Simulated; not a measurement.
**Band-structure calculation, with input and output: LaRu$_{4}$P$_{12}$**

The run: band-structure calculation of LaRu$_{4}$P$_{12}$ (Im-3, 17 atoms in the cell). Method and program: DFT LDA, scalar-relativistic, plane waves, PAW, no spin polarisation.

The structure derives from a Materials Project entry. Figures and captions count atoms from 1; the log counts them from 0 in places.

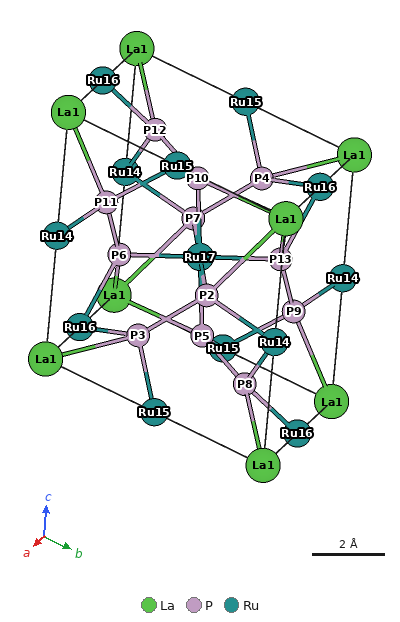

*The input geometry (ball-and-stick view of the cell of the calculation, seen slightly off an axis; atoms are numbered from 1 in the order of the input). An atom can appear more than once, as a periodic image.*

Summary:

```tsv
quantity	value
outcome	converged
space group (tolerance 0.01 Å)	Im-3 (204)
electrons treated	135
free energy	−37834.4732 eV
Fermi energy	13.263 eV
gap on the k-point mesh	none (metallic)
pressure	−0.01 GPa
largest force (length of the vector)	under 0.001 eV/Å
hardware	4 threads of AMD EPYC (Zen 4), 64 GiB of memory available, shared host
wall time	29 s (CPU time 1.8 min)
peak memory	1.6 GiB
```

Input:
```yaml
crystal:
  lattice:
    - [-3.9949689468, 3.9949689468, 3.9949689468]
    - [3.9949689468, -3.9949689468, 3.9949689468]
    - [3.9949689468, 3.9949689468, -3.9949689468]
  atoms:
    - { symbol: La, position: [0.0, 0.0, 0.0] }
    - { symbol: P, position: [0.8547989724, 0.6425645255, 0.4973634979] }
    - { symbol: P, position: [0.8547989724, 0.3574354745, 0.2122344469] }
    - { symbol: P, position: [0.1452010276, 0.6425645255, 0.7877655531] }
    - { symbol: P, position: [0.3574354745, 0.5026365021, 0.1452010276] }
    - { symbol: P, position: [0.5026365021, 0.1452010276, 0.3574354745] }
    - { symbol: P, position: [0.1452010276, 0.3574354745, 0.5026365021] }
    - { symbol: P, position: [0.6425645255, 0.7877655531, 0.1452010276] }
    - { symbol: P, position: [0.2122344469, 0.8547989724, 0.3574354745] }
    - { symbol: P, position: [0.6425645255, 0.4973634979, 0.8547989724] }
    - { symbol: P, position: [0.7877655531, 0.1452010276, 0.6425645255] }
    - { symbol: P, position: [0.3574354745, 0.2122344469, 0.8547989724] }
    - { symbol: P, position: [0.4973634979, 0.8547989724, 0.6425645255] }
    - { symbol: Ru, position: [0.0, 0.0, 0.5] }
    - { symbol: Ru, position: [0.0, 0.5, 0.0] }
    - { symbol: Ru, position: [0.5, 0.0, 0.0] }
    - { symbol: Ru, position: [0.5, 0.5, 0.5] }
basis:
  ecutwfc: 420
kpoints:
  mp_grid: { grid: [6, 6, 6] }
  band_path:
    path:
      - [[0.0, 0.0, 0.0], [0.5, -0.5, 0.5], [0.0, 0.0, 0.5], [0.0, 0.0, 0.0], [0.25, 0.25, 0.25], [0.5, -0.5, 0.5]]
      - [[0.25, 0.25, 0.25], [0.0, 0.0, 0.5]]
    npoints: 10
hamiltonian:
  xc: lda
scf:
  occupations: { method: gaussian, width: 0.1 }
  n_extra_bands: 42
output:
  forces: true
  stress: true
  eigenvalues: true
  populations: true
  dos: { projected: true, de: 0.02, nscf_kmesh: { grid: [9, 9, 9] } }
  bader: false
  write_density: true
  write_potential: true
  elf: true
  volumetric_format: npy
```

Command:
```bash
dft run input.yaml --threads 4 --pin off --max-ram 10240MiB --backend cpu --events-out ev --progress --plain --runs-dir out
```

Log:
```
La: projections on atomic orbitals take those of the free atom [Kr 4d10] 4f0 5s2 5p6 5d1 6s2, of charge +0.00 (hamiltonian.pseudopotentials.projection_atoms); the dataset's partial waves leave at most 1.9e-5 of an orbital's norm unspanned inside its sphere
scf.n_extra_bands = 42 over 68 filled bands (N_el = 135.0): the run solves 110 bands
Engine: dft, x86_64-unknown-linux-gnu
Pseudopotentials: kind: paw
Pseudopotential: La, paw, valence charge 11, recommended cutoff 420 eV (normal), La.paw
Pseudopotential: P, paw, valence charge 5, recommended cutoff 420 eV (normal), P.paw
Pseudopotential: Ru, paw, valence charge 16, recommended cutoff 420 eV (normal), Ru.paw
Functional definition: SPW92
  exchange = slater_x
  correlation = pw_c
Crystal: 17 atoms, lattice volume = 255.035 Å³
Basis set: ecut = 420 eV, 5017 PW (Γ)
Bands: 110, of which v1, the nominal top of the filled ones, is band 68 counted from 1 (67 counted from 0)
Symmetry: 24 space group operations
Space group: Im-3 (ITA 204), of the structure as read, at distance tolerance 6.3e-5 Å
k-points: 18 of 216
Non-local potential: La, projectors of the file, l = 0: 3, l = 1: 2, l = 2: 2, l = 3: 3
Non-local potential: P, projectors of the file, l = 0: 2, l = 1: 2, l = 2: 2
Non-local potential: Ru, projectors of the file, l = 0: 3, l = 1: 2, l = 2: 2, l = 3: 1
PAW form: soft (Blöchl's): semilocal exchange-correlation on the pseudo side does not see the compensation charge
PAW frozen core: La, regenerated for the run's functional, and the local potential with it (the file was generated under x = pbe(κ = 0.804, μ = 0.2195149727645171), c = pbe(β = 0.06672455060314922))
PAW frozen core: P, regenerated for the run's functional, and the local potential with it (the file was generated under x = pbe(κ = 0.804, μ = 0.2195149727645171), c = pbe(β = 0.06672455060314922))
PAW frozen core: Ru, regenerated for the run's functional, and the local potential with it (the file was generated under x = pbe(κ = 0.804, μ = 0.2195149727645171), c = pbe(β = 0.06672455060314922))
PAW one-centre angular grid: La, 590 points (default); XC on 64 Gauss nodes
PAW one-centre angular grid: P, 110 points (default); XC on 64 Gauss nodes
PAW one-centre angular grid: Ru, 590 points (default); XC on 64 Gauss nodes
Initial density: superposition of atomic densities (neutral atoms: chi_scale 0, normalization atom), corrected by the library's trained network
Initial wavefunctions: pseudopotential atomic-orbital guess
Functional: x = slater, c = lda
SCF iter   1: F=—  HF=-37834.490219 eV  |F-HF|=—  |Δ(HF+E_count)|=         —  Δρ=6.37e-3  dr2=6.89e-2  ethr=1.77e-3  ⟨swp⟩=6.7  Hψ=9322  notcnv=0  defer=198
preconditioner: auto → Kerker (q_TF=auto, 2.454 Å⁻¹)  [metal: Δε(μ)=0.051 eV  Ē_g=10.306 eV  σ=0.100 eV  W_gap=0.28  n_scr=54 (ndim 8)  ℏωp=23.4 eV  f_vac=0.000  D(μ)=4.99/eV (n_scr^D=18)]
SCF iter   2: F=—  HF=-37834.478738 eV  |F-HF|=—  |Δ(HF+E_count)|=   1.15e-2  Δρ=3.68e-3  dr2=2.68e-2  ethr=5.11e-5  ⟨swp⟩=2.1  Hψ=3201  notcnv=0  defer=211
SCF iter   3: F=—  HF=-37834.473547 eV  |F-HF|=—  |Δ(HF+E_count)|=   5.19e-3  Δρ=4.91e-4  dr2=6.25e-4  ethr=1.99e-5  ⟨swp⟩=2.0  Hψ=2032  notcnv=0  defer=211
SCF iter   4: F=—  HF=-37834.473403 eV  |F-HF|=—  |Δ(HF+E_count)|=   1.45e-4  Δρ=1.49e-4  dr2=7.27e-5  ethr=4.63e-7  ⟨swp⟩=2.0  Hψ=2528  notcnv=0  defer=211
SCF iter   5: F=—  HF=-37834.473173 eV  |F-HF|=—  |Δ(HF+E_count)|=   2.30e-4  Δρ=3.66e-5  dr2=7.57e-6  ethr=5.39e-8  ⟨swp⟩=2.6  Hψ=2009  notcnv=0  defer=211
SCF iter   6: F=—  HF=-37834.473172 eV  |F-HF|=—  |Δ(HF+E_count)|=   1.55e-6  Δρ=7.82e-6  dr2=4.24e-7  ethr=5.61e-9  ⟨swp⟩=2.0  Hψ=1911  notcnv=0  defer=211
SCF iter   7: F=-37834.473172 eV  HF=-37834.473172 eV  |F-HF|=1.54e-8  |Δ(HF+E_count)|=   9.46e-8  Δρ=2.10e-6  dr2=2.03e-8  ethr=7.41e-11  ⟨swp⟩=16.8  Hψ=15008  notcnv=0
SCF 1 converged in 7 iterations: F = -37834.473172 eV  dr2 = 2.03e-8
  greatest PAW one-centre occupation: 0.999 electrons in one spin orbital (limit 2), on the Ru atom at site 15 (counted from 0), in its partial waves of l = 0
NSCF: frozen V_eff on 62 k-points
NSCF: frozen V_eff on 45 k-points
SCF converged after 7 iterations
Free energy (F): -37834.473172 eV
Harris-Foulkes:  -37834.473172 eV  (|F-HF|=1.54e-8)
Internal energy: -37834.448403 eV  (E = F + TS)
E sigma→0 (E₀):  -37834.460787 eV
Entropy (-TS):   -0.024769 eV (-1.457 meV/atom)
Fermi energy:    13.263330 eV
--- Per-component energies (eV) ---
  E_band       = -420.373897
  E_kinetic    = 3141.883915
  E_local      = -9150.145549  (includes V_loc(G=0)·N_el)
  E_nonlocal   = 1911.893206
  E_hartree    = 3303.856291
  E_xc         = -1652.995151
  E_vxc        = -1863.035313  (∫ρ·V_xc dr)
  E_paw        = -25092.387187  (= ΣΔE_a)
  E_vpaw       = -1068.693220  (= ΣTr[D̂ρ^β])
  E_aug_tail   = -0.000907  (compensation charges beyond the density's cutoff)
  E_ewald      = -10300.570695
  E_core_change = 4.017674  (= ΣΔE_core)
  E_smearing   = -0.024769  (= −TS)
  E_closure    = 0.000000  (closes the sum)
  Σ components = -37834.473172   (vs F -37834.473172, Δ=0.00e0)
--- Forces (eV/Å), atoms counted from 1 ---
  atom   1  La    -0.00000000     0.00000000     0.00000000
  atom   2  P     -0.00040266     0.00001997     0.00000000
  atom   3  P      0.00040266     0.00001997    -0.00000000
  atom   4  P     -0.00040266    -0.00001997     0.00000000
  atom   5  P     -0.00001997     0.00000000     0.00040266
  atom   6  P      0.00000000     0.00040266    -0.00001997
  atom   7  P      0.00040266    -0.00001997     0.00000000
  atom   8  P     -0.00001997    -0.00000000    -0.00040266
  atom   9  P      0.00000000     0.00040266     0.00001997
  atom  10  P      0.00001997    -0.00000000    -0.00040266
  atom  11  P     -0.00000000    -0.00040266    -0.00001997
  atom  12  P      0.00001997     0.00000000     0.00040266
  atom  13  P     -0.00000000    -0.00040266     0.00001997
  atom  14  Ru     0.00000000    -0.00000000    -0.00000000
  atom  15  Ru     0.00000000    -0.00000000    -0.00000000
  atom  16  Ru     0.00000000    -0.00000000     0.00000000
  atom  17  Ru     0.00000000    -0.00000000    -0.00000000
  max |Σ_I F_I| component: 2.14e-17 eV/Å
--- Stress (GPa, compression-positive) ---
       -0.012192      -0.000000      -0.000000
       -0.000000      -0.012192       0.000000
       -0.000000       0.000000      -0.012192
  P = ⅓ Tr σ = -0.0122 GPa (-0.122 kbar)
--- Band table (eV; the first three rows and the last of 18) ---
  k-point 0: bands = ["-58.6239", "-58.6236", "-58.6236", "-58.6236", "-28.8014", "-28.8014", "-28.8014", "-28.7958", "-28.7958", "-28.7958", "-28.7910", "-28.7910", "-28.7045", "-28.7045", "-28.7045", "-28.6975", "-18.8554", "-2.8567", "-2.8567", "-2.8567", "-1.2704", "0.4789", "0.4789", "2.6183", "2.6183", "2.6183", "3.4351", "3.4351", "3.4351", "4.1922", "4.1922", "4.1922", "6.6708", "6.6708", "6.8470", "8.3796", "8.3796", "8.3796", "8.4722", "8.8572", "8.8572", "8.8572", "9.0800", "9.0800", "9.3488", "9.3488", "9.3488", "10.6948", "10.6948", "10.6948", "10.7467", "10.7467", "10.7467", "11.4419", "11.4419", "11.4419", "11.5497", "11.5497", "11.5497", "12.0373", "12.0373", "12.0373", "12.5520", "12.5520", "13.1280", "13.3239", "13.3239", "14.4914", "14.4914", "14.5595", "15.0908", "15.0908", "15.0908", "15.8032", "15.8032", "15.8032", "16.2345", "16.2345", "16.2345", "16.3133", "16.4184", "16.4184", "16.4184", "16.7226", "16.7226", "16.7226", "16.9756", "16.9756", "16.9756", "18.3832", "18.3832", "18.3832", "18.4830", "18.4830", "19.0717", "19.0717", "19.0717", "19.7756", "20.2693", "20.2693", "20.2693", "20.7808", "20.7808", "20.7808", "21.3236", "21.3236", "21.3236", "21.3434", "21.3434", "21.6628"]
  k-point 1: bands = ["-58.6239", "-58.6236", "-58.6236", "-58.6236", "-28.8012", "-28.8011", "-28.8007", "-28.7961", "-28.7961", "-28.7955", "-28.7917", "-28.7913", "-28.7045", "-28.7045", "-28.7040", "-28.6980", "-18.8551", "-2.8834", "-2.8622", "-2.8620", "-1.1337", "0.3927", "0.5095", "2.4835", "2.5069", "2.6340", "3.1605", "3.2224", "3.3245", "4.4167", "4.5284", "4.5794", "6.7661", "6.7945", "7.1462", "7.8654", "8.2551", "8.2944", "8.3756", "8.6520", "8.7236", "8.8291", "8.8619", "9.0584", "9.7405", "9.8636", "10.0723", "10.1463", "10.2303", "10.5281", "10.6670", "10.8790", "11.0823", "11.1555", "11.2703", "11.4164", "11.6701", "11.9716", "12.0324", "12.0482", "12.1181", "12.2391", "12.4401", "12.4782", "12.8525", "12.9386", "13.0084", "14.0878", "14.5459", "14.5795", "15.0507", "15.0854", "15.1498", "15.7789", "15.8027", "15.8090", "16.0896", "16.2132", "16.2339", "16.2843", "16.4473", "16.5210", "16.6130", "16.6789", "16.8170", "16.9002", "17.0591", "17.1233", "17.1438", "17.6732", "17.8169", "18.4155", "18.4663", "18.8270", "19.1826", "19.5641", "19.6908", "19.8217", "20.0254", "20.0395", "20.1467", "20.3433", "20.4949", "20.6564", "20.6985", "20.8854", "21.2253", "21.2360", "21.7216", "21.7636"]
  k-point 2: bands = ["-58.6238", "-58.6237", "-58.6236", "-58.6236", "-28.8005", "-28.8005", "-28.7988", "-28.7967", "-28.7967", "-28.7946", "-28.7936", "-28.7921", "-28.7047", "-28.7046", "-28.7028", "-28.6993", "-18.8546", "-2.9303", "-2.8733", "-2.8726", "-0.7786", "0.1219", "0.5743", "2.2437", "2.2753", "2.6683", "2.9416", "2.9802", "3.1476", "4.8424", "5.0303", "5.1031", "6.8423", "6.8683", "7.4397", "7.7395", "8.1017", "8.2417", "8.3109", "8.5053", "8.6969", "8.7349", "8.7970", "9.1578", "9.4035", "9.6954", "9.9422", "10.2749", "10.5166", "10.7082", "10.8509", "11.0056", "11.1540", "11.1796", "11.3534", "11.4274", "11.6860", "11.9170", "12.0040", "12.0632", "12.1736", "12.1785", "12.4856", "12.5412", "12.5513", "12.6233", "12.7493", "13.4022", "14.5606", "14.6688", "14.9152", "15.2588", "15.3210", "15.7438", "15.7958", "15.8190", "15.9913", "16.0188", "16.0551", "16.1455", "16.3457", "16.5046", "16.5956", "16.7786", "16.8041", "17.0213", "17.2403", "17.3581", "17.5826", "17.6356", "17.6667", "18.1817", "18.6684", "18.6920", "19.0755", "19.2730", "19.3143", "19.5365", "19.6055", "19.8370", "20.1479", "20.3327", "20.5118", "20.8470", "20.9592", "21.0334", "21.2904", "21.6809", "22.0306", "22.3023"]
  k-point 17: bands = ["-58.6237", "-58.6237", "-58.6237", "-58.6235", "-28.8025", "-28.8025", "-28.7977", "-28.7977", "-28.7977", "-28.7918", "-28.7918", "-28.7918", "-28.7086", "-28.7009", "-28.7009", "-28.7009", "-18.8534", "-2.9056", "-2.9056", "-2.9056", "-0.2277", "-0.2277", "0.9128", "1.6892", "1.6892", "1.6892", "3.1790", "3.1790", "3.1790", "5.6614", "5.6614", "5.6614", "7.5178", "7.6520", "7.6520", "7.6520", "8.0716", "8.0716", "8.0716", "8.4974", "8.4974", "9.3780", "9.4796", "9.4796", "9.5006", "9.5006", "9.6609", "10.3239", "10.3239", "10.3239", "10.8416", "10.8416", "10.8416", "11.0768", "11.0768", "11.0768", "11.3669", "11.3669", "11.3669", "11.6363", "11.6363", "11.6363", "11.9427", "12.1777", "12.1777", "12.2473", "12.2473", "12.2473", "15.2254", "15.2254", "15.2254", "15.7948", "15.7948", "15.7948", "15.8799", "15.8799", "15.8799", "16.1010", "16.1010", "16.1010", "16.1668", "16.8421", "16.8421", "16.8421", "17.4532", "17.4532", "17.7701", "17.7701", "17.7701", "18.3687", "18.5683", "18.5683", "18.5683", "18.7405", "18.7405", "18.7405", "19.2092", "20.0807", "20.0807", "20.2130", "20.2130", "20.2130", "21.1643", "21.1643", "21.1643", "21.2734", "21.2734", "22.0821", "22.0821", "22.0821"]
--- Löwdin populations: 17 sites ---
  site symbol       q [e]
     0     La     10.9673
     1      P      4.8728
     2      P      4.8728
     3      P      4.8728
     4      P      4.8728
     5      P      4.8728
     6      P      4.8728
     7      P      4.8728
     8      P      4.8728
     9      P      4.8728
    10      P      4.8728
    11      P      4.8728
    12      P      4.8728
    13     Ru     16.0534
    14     Ru     16.0534
    15     Ru     16.0534
    16     Ru     16.0534
  spilling = 0.009964 (of n_electrons = 135.000000)
```

File populations.tsv:
```
# site	symbol	l	j	q
# orbitals = lowdin
# n_electrons = 135.000000
# spilling = 0.009964
# projection_atom_La: [Kr 4d10] 4f0 5s2 5p6 5d1 6s2
0	La	0_5S	-	1.942369
0	La	0_6S	-	0.435586
0	La	1_5P	-	5.946500
0	La	2_5D	-	2.286609
0	La	3_4F	-	0.356240
1	P	0_3S	-	1.494941
1	P	1_3P	-	3.377882
2	P	0_3S	-	1.494941
2	P	1_3P	-	3.377882
3	P	0_3S	-	1.494941
3	P	1_3P	-	3.377882
4	P	0_3S	-	1.494941
4	P	1_3P	-	3.377882
5	P	0_3S	-	1.494941
5	P	1_3P	-	3.377882
6	P	0_3S	-	1.494941
6	P	1_3P	-	3.377882
7	P	0_3S	-	1.494941
7	P	1_3P	-	3.377882
8	P	0_3S	-	1.494941
8	P	1_3P	-	3.377882
9	P	0_3S	-	1.494941
9	P	1_3P	-	3.377882
10	P	0_3S	-	1.494941
10	P	1_3P	-	3.377882
11	P	0_3S	-	1.494941
11	P	1_3P	-	3.377882
12	P	0_3S	-	1.494941
12	P	1_3P	-	3.377882
13	Ru	0_4S	-	1.947675
13	Ru	0_5S	-	0.593531
13	Ru	1_4P	-	5.990124
13	Ru	2_4D	-	7.522088
14	Ru	0_4S	-	1.947675
14	Ru	0_5S	-	0.593531
14	Ru	1_4P	-	5.990124
14	Ru	2_4D	-	7.522088
15	Ru	0_4S	-	1.947675
15	Ru	0_5S	-	0.593531
15	Ru	1_4P	-	5.990124
15	Ru	2_4D	-	7.522088
16	Ru	0_4S	-	1.947675
16	Ru	0_5S	-	0.593531
16	Ru	1_4P	-	5.990124
16	Ru	2_4D	-	7.522088
```

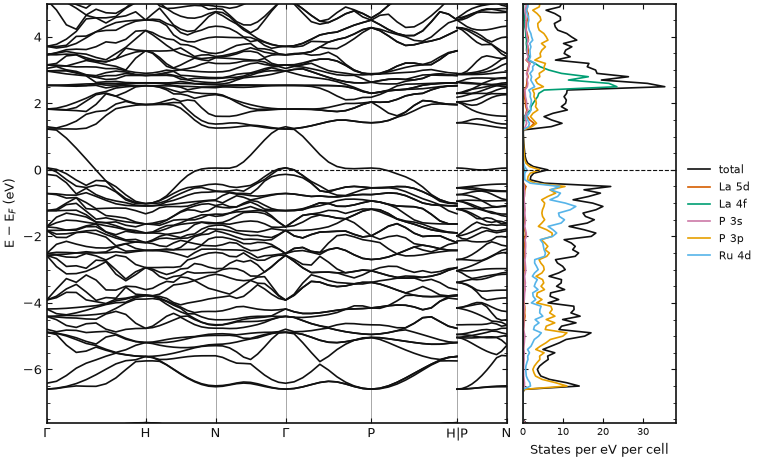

*Band structure along Γ–H–N–Γ–P–H|P–N and density of states (projected on Löwdin-orthogonalised atomic shells), with energies from the Fermi level.*

Bands cross the Fermi level: a metal at this level of theory.

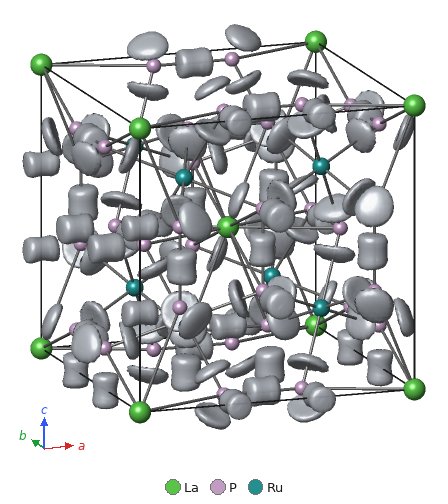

*Isosurface of the electron localisation function at 0.8 (grey), seen slightly off an axis. Core shells and regions of very low density are left out. Sticks mark near contacts. The outline is the cell set on symmetry axes.*

Values along some short contacts: P–Ru (2.33 Å): the ELF is about 0.40 at the midpoint. The plotted fields are those of the smooth pseudo-waves, so they aren't physical inside the PAW spheres.

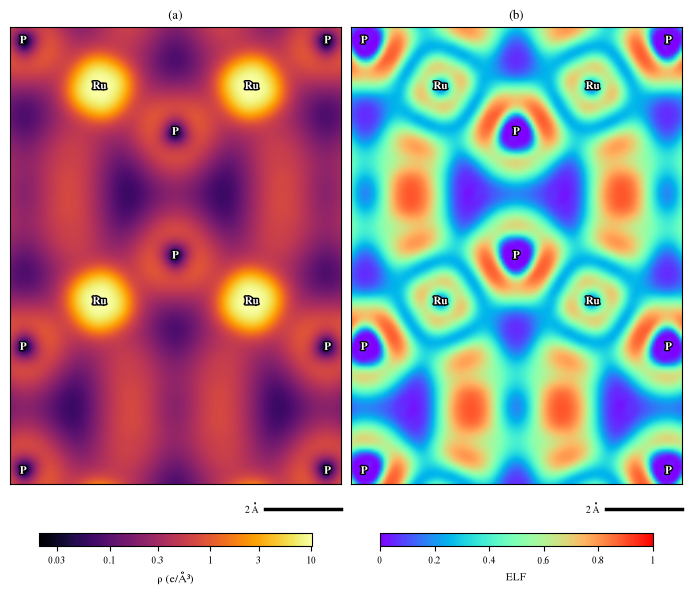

*(a) valence electron density; (b) ELF on the (11̄0) plane of the conventional cell.*

The section cuts through P and Ru sites. P–Ru (2.33 Å): ρ is about 0.65 e/Å³ halfway; the ELF is about 0.40 at the midpoint. Away from the nuclei the density in this plane falls to 0.06 e/Å³ at its lowest. The strong features right at Ru lie inside the PAW spheres (semicore, d or f shells) and say nothing about bonding.
